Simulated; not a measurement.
P: several calculations on one system

**1. Relaxation**

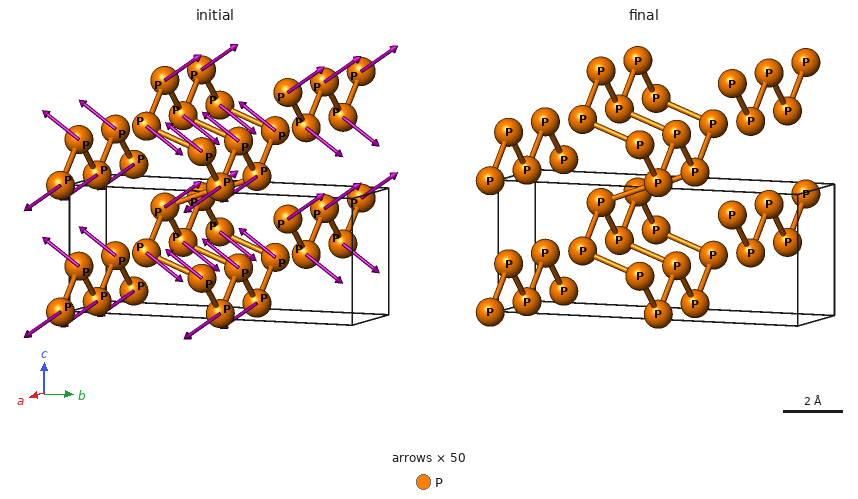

The structure of crystalline P (set up in Cmce) (coarse preliminary run) before (left) and after (right) a relaxation, at one scale. The purple arrows give the displacements (the part carried along by the change of the cell is left out), 50 times their true length.

A ball-and-stick model of the conventional cell (2 times the calculation's cell), repeated 2 × 1 × 2 with one cell outlined, seen slightly off an axis. Lengths and directions refer to the drawn axes.

Level of theory: DFT PBE, scalar-relativistic, plane waves, PAW. (plane-wave cutoff 420 eV; k-point mesh 6 × 6 × 4; occupations gaussian; smearing width 0.1 eV; no spin polarisation; cell and atoms relaxed; force threshold 0.05 eV/Å; at most 80 steps)

Summarise the run.

Over 3 accepted moves (4 points after the start) the energy falls by 39.1 meV per atom. Largest force component: 0.84 eV/Å at the start, 0.0098 eV/Å at the end. Pressure: 6.28 GPa at the start and −0.01 GPa at the end. The SCF was repeated once at an unchanged geometry on a basis and grid sized afresh for the cell, which shifted the energy by 0.7 meV per atom at most. The largest moves relative to the cell, 0.034 Å, are those of P atoms. Cell: a 3.310 → 3.319 Å (+0.3 %), b 10.500 → 11.114 Å (+5.8 %), c 4.380 → 4.547 Å (+3.8 %). Volume +10.2 %. Some distances before and after: P–P 2.169 → 2.233 Å, P–P 2.204 → 2.262 Å. Bond angles that change, for instance: P–P–P 99.5° → 96.0°. The space group stays Cmce (No. 64). Cost: 14 s on 1 thread of Intel(R) Xeon(R) Platinum 8259CL CPU @ 2.50GHz (Skylake/Cascade Lake), with other jobs on the host, peak memory 0.43 GiB.

**2. Relaxation**

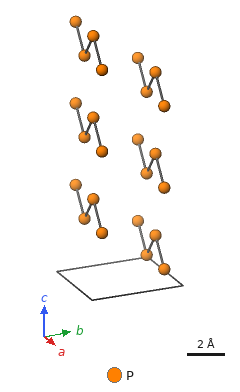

Starting structure of a slab of composition P (cut from the Cmce phase). A ball-and-stick model of the 2 × 1 repeat of the cell, outlined in the plane, without the vacuum, seen slightly off an axis.

Case: (0 0 1) slab, atoms relaxed. The slab is the (0 0 1) face of P.

The calculation used DFT PBE, scalar-relativistic, plane waves, PAW.

The input:
```yaml
crystal:
  lattice:
    - [3.310432478, 0.0, 0.0]
    - [-1.655216239, 5.6427178935, 0.0]
    - [0.0, 0.0, 27.8868311752]
  atoms:
    - { symbol: P, position: [0.9059292215, 0.8118584429, 0.2689441462] }
    - { symbol: P, position: [0.4059292215, 0.8118584429, 0.3224604204] }
    - { symbol: P, position: [0.5940707785, 0.1881415571, 0.3506632329] }
    - { symbol: P, position: [0.0940707785, 0.1881415571, 0.4041795071] }
    - { symbol: P, position: [0.9059292215, 0.8118584429, 0.4323823195] }
    - { symbol: P, position: [0.4059292215, 0.8118584429, 0.4858985938] }
    - { symbol: P, position: [0.5940707785, 0.1881415571, 0.5141014062] }
    - { symbol: P, position: [0.0940707785, 0.1881415571, 0.5676176805] }
    - { symbol: P, position: [0.9059292215, 0.8118584429, 0.5958204929] }
    - { symbol: P, position: [0.4059292215, 0.8118584429, 0.6493367671] }
    - { symbol: P, position: [0.5940707785, 0.1881415571, 0.6775395796] }
    - { symbol: P, position: [0.0940707785, 0.1881415571, 0.7310558538] }
basis:
  ecutwfc: 420
kpoints:
  mp_grid: { grid: [11, 6, 1] }
hamiltonian:
  xc: pbe
scf:
  occupations: { method: gaussian, width: 0.05 }
output:
  forces: true
  eigenvalues: true
  write_density: true
  write_potential: true
  elf: true
  volumetric_format: npy
relax:
  adjacent_minimum: "off"
  f_tol: 0.02
  max_steps: 60
efield:
  axis: 3
  dipole_correction: true
  ramp_width: 0.04
```

Run as
```bash
dft run input.yaml --threads 1 --pin off --max-ram 2560MiB --backend cpu --events-out ev --progress --plain --runs-dir out
```

**Predict the outcome.**

The largest moves relative to the layer's centre, 0.69 Å, are those of P2 and P11. P2 goes at 60° to the normal (+c side). The cell stays as it was. Some distances before and after: P11–P12 2.229 → 2.151 Å, P6–P7 2.264 → 2.280 Å, P10–P11 2.264 → 2.255 Å, P3–P4 2.229 → 2.236 Å. Bond angles that change, for instance: P1–P2–P3 103.5° → 109.9°, P2–P1–P2 95.9° → 100.6°, P2–P3–P4 103.5° → 99.4°. The energy falls by 0.301 eV per cell of the calculation in 11 accepted moves (12 points after the start). The largest force component goes from 1.3 to 0.0095 eV/Å. 1 step only repeated the SCF at the same geometry. Cost: 17 min on 1 thread of Intel(R) Xeon(R) Platinum 8259CL CPU @ 2.50GHz (Skylake/Cascade Lake), with other jobs on the host, peak memory 0.97 GiB.

The end point in the same view:

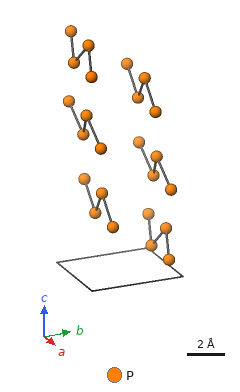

**3. A change**

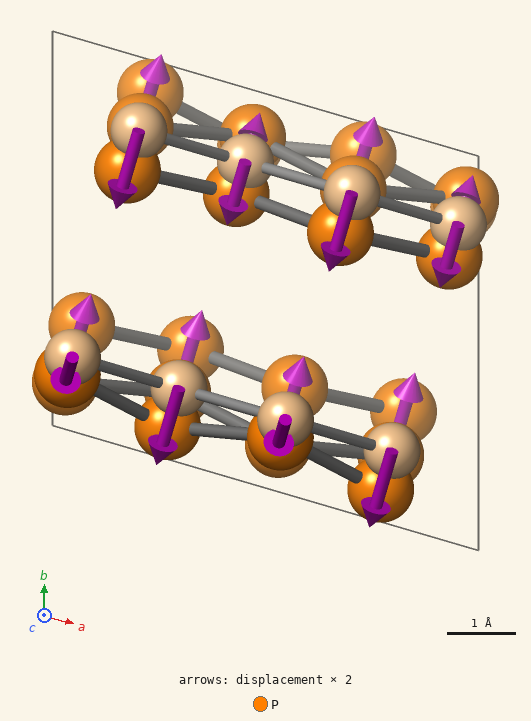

A (0 0 1) slab of P as cut from the relaxed bulk, drawn pale, and a changed version of it, drawn solid. The purple arrows show how the atoms are displaced, magnified 2 times. A ball-and-stick model of the 2 × 1 repeat of the cell, outlined in the plane, without the vacuum, seen along the c axis.

Method: DFT PBE, scalar-relativistic, plane waves, PAW. (plane-wave cutoff 420 eV; occupations gaussian; no spin polarisation) The k-mesh is chosen for each cell (12×12×8, 11×6×1). Smearing widths differ between the runs.

Describe the change and its computed effect.

Answer. The atoms of the slab are relaxed at the bulk's in-plane cell. The surface energy (mean of the two faces) falls from 0.75 to 0.61 J/m². The top spacing, between the P and P planes, goes from 1.49 to 1.33 Å (−10.6 %), the bottom one (P to P) from 1.49 to 1.33 Å (−10.6 %). The cell stays as it was. The largest moves relative to the layer's centre, 0.69 Å, are those of P atoms. Near-neighbour distances before and after: P–P 2.229 → 2.151 to 2.236 Å, P–P 2.264 → 2.255 to 2.280 Å.
